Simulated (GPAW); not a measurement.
System AlAs (space group F-43m, No. 216); source of the atomic positions: an entry of the Crystallography Open Database, as set up for an electronic-structure calculation.

```cif
data_structure
_symmetry_space_group_name_H-M 'P 1'
_symmetry_Int_Tables_number 1
_cell_length_a 5.6608
_cell_length_b 5.6608
_cell_length_c 5.6608
_cell_angle_alpha 90.000
_cell_angle_beta 90.000
_cell_angle_gamma 90.000
_cell_volume 181.40
loop_
_atom_site_label
_atom_site_type_symbol
_atom_site_fract_x
_atom_site_fract_y
_atom_site_fract_z
_atom_site_occupancy
As1 As 0.25000 0.25000 0.25000 1
Al1 Al 0.00000 0.00000 0.00000 1
As2 As 0.25000 0.75000 0.75000 1
Al2 Al 0.00000 0.50000 0.50000 1
As3 As 0.75000 0.25000 0.75000 1
Al3 Al 0.50000 0.00000 0.50000 1
As4 As 0.75000 0.75000 0.25000 1
Al4 Al 0.50000 0.50000 0.00000 1
```

Bonds are taken as Al–As below 2.8 Å; no other contact counts. Simplification: prune 0- and 1-connected atoms, fold 2-connected ones into links.

What net does this leave?

The result is a uninodal 4-connected, three-periodic net: As and Al are 4-connected nodes. It is the dia net, known from diamond, zinc blende and cristobalite. It is a single net, without interpenetration.

| node | links | point symbol | coordination sequence |
| --- | --- | --- | --- |
| As and Al | 4 | 6⁶ | 4 12 24 42 64 92 124 162 204 252 |

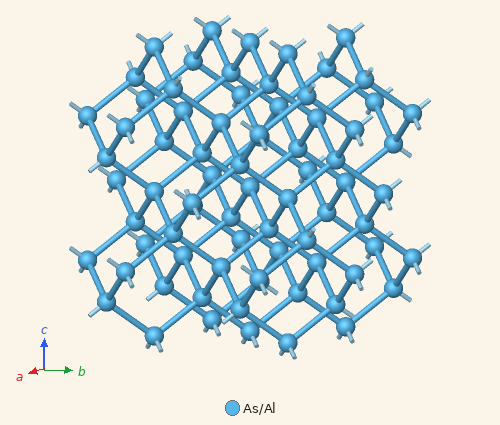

Nodes are coloured by topological kind. Short stubs are edges that leave the cut-out.

Timing: a run of the PBE single point behind this (2 atoms in its input) took 5.8 s on one thread of Intel Xeon 6975P-C (Granite Rapids). The host was shared with other jobs.
